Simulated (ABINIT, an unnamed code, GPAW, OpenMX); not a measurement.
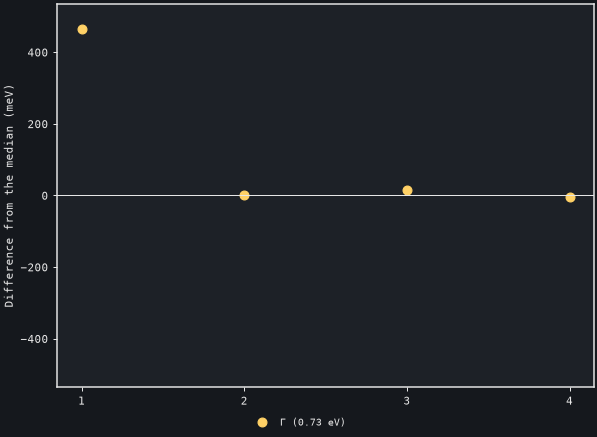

Lowest conduction level at Γ, counted from the valence-band top at Γ, for wurtzite ZnO, space group P6_3mc (No. 186), 4 atoms in the cell; a = 3.249 Å, c = 5.206 Å (hexagonal axes). Four programs ran LDA (no spin polarisation, no spin-orbit coupling) on the same cell and 9×9×5 k mesh. The plot shows each result less the median of the plane-wave and all-electron runs, which the legend gives. The cell is at −8 GPa in GPAW.

The programs are ABINIT, unnamed-code LAPW, GPAW and OpenMX. Which number lies farthest out, and which program is it likely to be?

Number 1, off by +466 meV at Γ; it is OpenMX (local basis). The numbers: 1 OpenMX; 2 GPAW; 3 unnamed-code LAPW; 4 ABINIT.

The plane-wave and all-electron programs (GPAW, unnamed-code LAPW and ABINIT) agree within 21 meV at this point. OpenMX departs by +466 meV (at Γ).

```csv
program,kind,valence electrons,Γ (eV)
OpenMX,local basis,52,1.197
GPAW,plane waves,36,0.731
unnamed-code LAPW,all-electron,–,0.746
ABINIT,plane waves,36,0.726
```

Settings. OpenMX 2013 LDA set, Zn6.0H-s3p2d2, O6.0-s2p2d1, grid cutoff 500 Ry, Fermi-Dirac smearing of 0.05 eV (OpenMX 3.8.5). PAW data sets generated in the run's folder for this functional, 800 eV cutoff, Fermi-Dirac smearing of 0.05 eV (GPAW). all-electron LAPW, Fermi-Dirac smearing of 0.05 eV (unnamed code). JTH PAW LDA v2.0, 626 eV cutoff, Fermi-Dirac smearing of 0.05 eV (ABINIT 10.8.3 (patched build)).

LDA, GGA and most meta-GGA functionals understate gaps. OpenMX: the basis of atomic orbitals isn't converged, which shifts gaps and empty levels.

Wall-clock times with 4 atoms in the input: LDA band structure in the unnamed code, 29 s on 2 threads, on AMD EPYC 7R43 (Zen 3) or Arm Neoverse V2. The times give a sense of scale. The hosts were shared, so the times are rough. The unnamed code was a development build.
